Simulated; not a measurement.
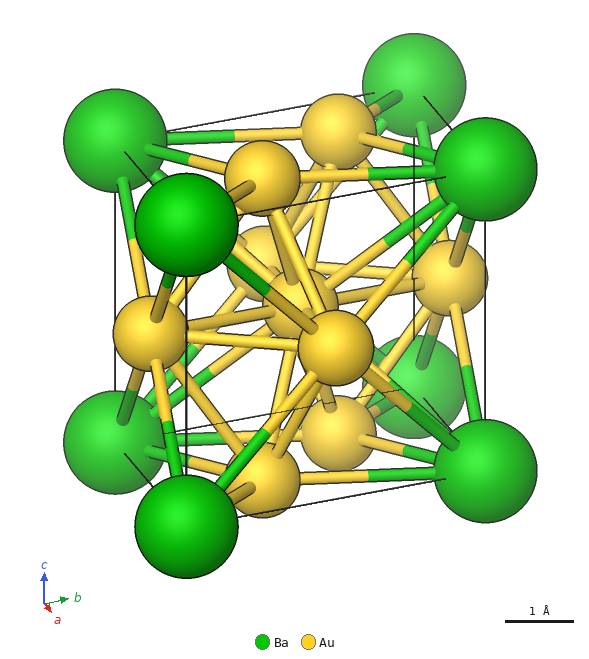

View slightly off an axis, drawn as a ball-and-stick model. The lines enclose the conventional unit cell; boundary atoms appear with their images.

Cell parameters: a = 5.854 Å, b = 5.854 Å, c = 4.608 Å, α = 90.00°, β = 90.00°, γ = 120.00°.

Connected in the drawing: Au–Au up to 3.20 Å, Au–Ba up to 3.87 Å (cut-off distances).

Count the atoms and give the formula.

BaAu5. The cell holds 1 Ba, 5 Au, counting shared atoms by their share.

Identify the space group.

P6/mmm (No. 191), with Ba on 1a, Au on 2c and Au on 3g.

Identify the structure type.

CaCu₅ type.

What kind of network do the bonds form?

The bonds build a three-dimensional framework.

Its origin is a structure as deposited in the Crystallography Open Database. Earlier steps of the study may have refined or changed the cell and positions. It was run through an electronic-structure code as a DFT input.

The r2SCAN single point behind this (6 atoms in its input) took 2.9 min on one thread of Intel Xeon Platinum 8488C (Sapphire Rapids). The host was shared, and the program was a development build.
